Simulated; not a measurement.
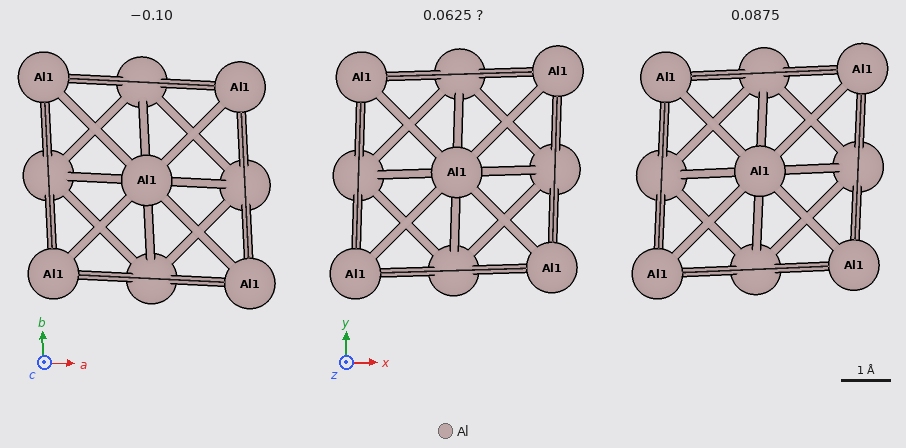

A crystal of Al (Fm-3m): the cell is strained in shear in the xy plane, with the atoms kept at their fractional coordinates. x, y and z are the Cartesian axes of the input. A ball-and-stick model of the conventional cell (4 times the calculation's cell), seen along the c axis. Lengths and directions refer to the drawn axes.

Method: DFT PBEsol, scalar-relativistic, plane waves, PAW. Settings: plane-wave cutoff 420 eV; k-point mesh 20 × 20 × 20; occupations gaussian; smearing width 0.15 eV; no spin polarisation. Energies (free energies at the smearing named) are counted from the cell as listed in its source, which wasn't relaxed.

```json
{"engineering shear strain": "−0.1000", "ΔE (meV/atom)": "16.6"}
{"engineering shear strain": "−0.0500", "ΔE (meV/atom)": "4.0"}
{"engineering shear strain": "0.0000", "ΔE (meV/atom)": "0.0"}
{"engineering shear strain": "0.0125", "ΔE (meV/atom)": "0.2"}
{"engineering shear strain": "0.0250", "ΔE (meV/atom)": "1.0"}
{"engineering shear strain": "0.0375", "ΔE (meV/atom)": "2.2"}
{"engineering shear strain": "0.0625", "ΔE (meV/atom)": "?"}
{"engineering shear strain": "0.0750", "ΔE (meV/atom)": "9.0"}
{"engineering shear strain": "0.0875", "ΔE (meV/atom)": "12.5"}
```

Question: Fill in the missing row.

Answer: A straight line between the two neighbours gives 6.7 meV/atom. A cubic through the four nearest rows (0.0250, 0.0375, 0.0750, 0.0875) gives, with Lagrange weights, (−0.2000)(1.0) + (0.5000)(2.2) + (1.0000)(9.0) + (−0.3000)(12.5) = 6.2 meV/atom. The calculation gives 6.2 meV/atom, so the cubic is right to the digits shown and the straight line 0.5 meV/atom too high, as the curve bends upwards here.

The whole profile:

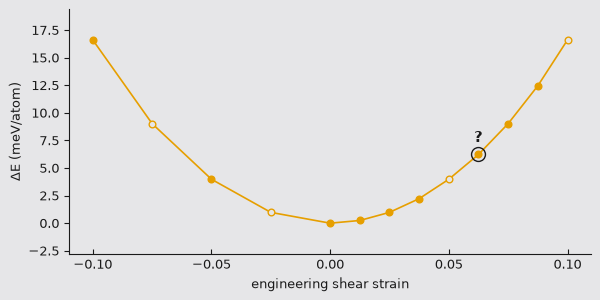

Run times: 9 of the runs behind this (PBEsol single point) needed 2.6 to 17 s of wall time each (median 13 s), on one thread of Arm Neoverse N1. Launch command: `dft run input.yaml --threads 1 --pin off --max-ram 2560MiB --backend cpu --events-out ev --progress --plain --runs-dir out`. The hosts were shared, and the program was a development build.
